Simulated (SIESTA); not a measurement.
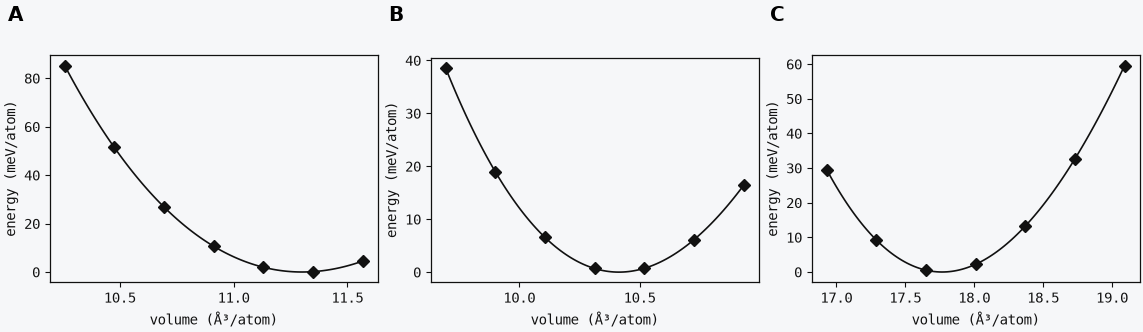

Each panel shows the energy against volume for one of these solids: HfO₂, P4_2/nmc (No. 137); SiC, P6_3mc (No. 186); Ta, Im-3m (No. 229).

Computed with SIESTA 5.4.2: DFT in numerical atomic orbitals with pseudopotentials, no spin polarisation; energies at scaled volumes of the given cell, shape and fractions fixed, counted from the fit's minimum, third-order Birch-Murnaghan fit. Level: PBE with D3(BJ).

### Which panel belongs to which solid?

A is HfO₂ (energy from 0.15 meV/atom to 85.28 meV/atom, V0 11.3 Å³/atom, B0 240 GPa); B is SiC (energy from 0.70 meV/atom to 38.59 meV/atom, V0 10.41 Å³/atom, B0 221 GPa); C is Ta (energy from 0.56 meV/atom to 59.59 meV/atom, V0 17.77 Å³/atom, B0 220 GPa).

For HfO₂, limits of the calculation: short basis over semicore shells; the atomic fractions, and in a volume scan the shape, are frozen while scaling, which makes layered, chain and framework solids too stiff.

For SiC, limits of the calculation: the atomic fractions, and in a volume scan the shape, are frozen while scaling, which makes layered, chain and framework solids too stiff.

For Ta, limits of the calculation: short basis over semicore shells.

Timing: 3 timed runs behind this (PBE+D3(BJ) equation of state) needed 4.2 to 8.6 min of wall time each, on one thread of various AMD EPYC and Intel Xeon processors. The hosts were shared with other jobs.
